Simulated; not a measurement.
AlGaN₂

Input file:

```
crystal:
  lattice:
    - [3.1194019683, 0.0, 0.0]
    - [-1.5597009841, 2.7014813491, 0.0]
    - [0.0, 0.0, 10.1041859423]
  atoms:
    - { symbol: Al, position: [-1.25292e-05, 0.0, 0.4997575871] }
    - { symbol: Al, position: [-0.0024069193, 0.0, 0.9997575871] }
    - { symbol: Ga, position: [0.6666592471, 0.3333333333, 0.2486018418] }
    - { symbol: Ga, position: [0.6666186374, 0.3333333333, 0.7486018418] }
    - { symbol: "N", position: [0.6714752807, 0.3333333333, 0.056421505] }
    - { symbol: "N", position: [0.6667020658, 0.3333333333, 0.556421505] }
    - { symbol: "N", position: [-0.00027807, 0.0, 0.3134190712] }
    - { symbol: "N", position: [0.0003706246, 0.0, 0.8134190712] }
basis:
  ecutwfc: 420
kpoints:
  mp_grid: { grid: [12, 12, 4] }
hamiltonian:
  xc: lda
scf:
  occupations: { method: gaussian, width: 0.05 }
output:
  forces: true
  stress: true
  eigenvalues: true
  write_density: true
  write_potential: true
  elf: true
  volumetric_format: npy
```

Run with:

```sh
dft run input.yaml --threads 2 --pin off --max-ram 5120MiB --backend cpu --events-out ev --progress --plain --runs-dir out
```

Below, planes, directions and counts refer to the conventional cell (a = 3.12 Å, b = 3.12 Å, c = 10.10 Å, α = 90.00°, β = 90.00°, γ = 120.00°).

Space group P1; a cell that goes back to a database of computed crystals (as listed there, or changed since), not necessarily the ambient phase; not relaxed (largest force 0.3 eV/Å).

All numbers below come from DFT LDA, scalar-relativistic, plane waves, PAW.

### What will maps of the valence pseudo-density and electron localisation function show?

Al–N (1.89 Å): ρ is about 0.69 e/Å³ halfway; the ELF peaks at about 0.90 between the atoms, as expected for a polar covalent bond.
Ga–N (1.92 Å): the density is about 0.79 e/Å³ at the midpoint; the ELF peaks at about 0.85 in the valence shell of N, 0.6 Å from its nucleus, and is about 0.50 at the midpoint.

### Metal or insulator at this level of theory?

It is gapped, with a Kohn–Sham gap of 3.1 eV at the computed k-points (the band edges may lie off the mesh, which would make the gap smaller).

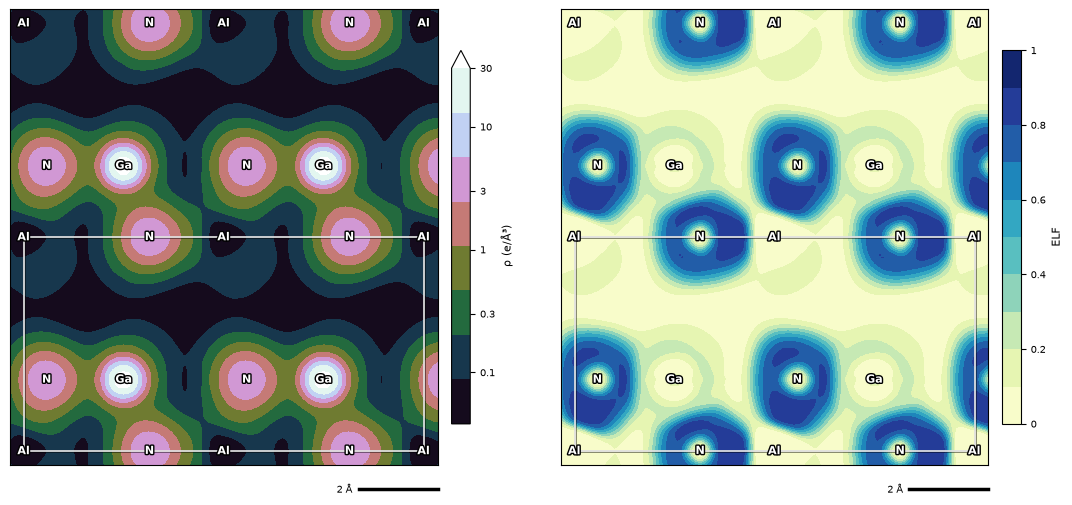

Computed valence pseudo-density and electron localisation function on the (110) plane of the conventional cell, in this order. 

In a PAW calculation such maps are meaningful between the atoms, not at the nuclei.

Cost: the LDA single point behind this (8 atoms in its input) took 75 s (wall time) on 2 threads of Intel Xeon at 2.5 GHz (Skylake/Cascade Lake), with a peak memory of 0.85 GiB. The host was shared with other jobs. The program was a development build.
